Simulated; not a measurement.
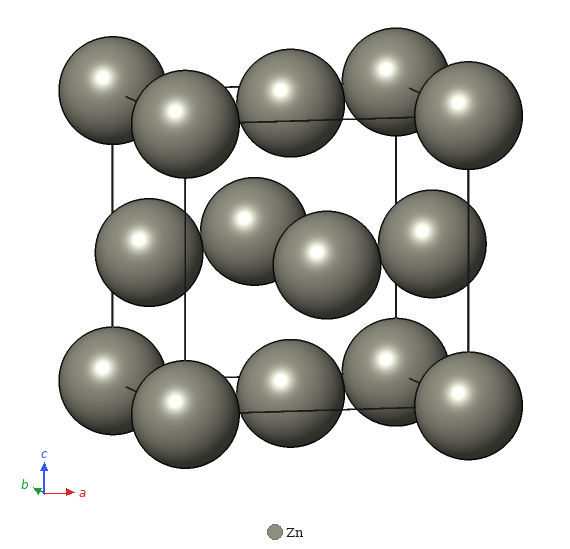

Spheres-only representation of a periodic structure, projected slightly off an axis. The conventional unit cell is drawn as a box. Cell: a = 3.838 Å, b = 3.838 Å, c = 3.838 Å, α = 90.00°, β = 90.00°, γ = 90.00°.

- The element is zinc.
- Space group: Fm-3m (No. 225). Lattice: face-centred cubic.
- Type of structure: face-centred cubic (Cu type).
- The cell holds four atoms.
- The coordination shell of Zn holds twelve Zn in a cuboctahedral arrangement at about 2.7 Å.

Starting structure: a structure as deposited in the Crystallography Open Database, with elements exchanged, so it need not be a known form of the compound. Relaxation method: DFT PBEsol, scalar-relativistic, plane waves, PAW.

The PBEsol cell relaxation behind this (4 atoms in its input) needed 13 s on one thread of Arm Neoverse V2, with a peak memory of 0.39 GiB. The host was shared with other jobs. The program was a development build.
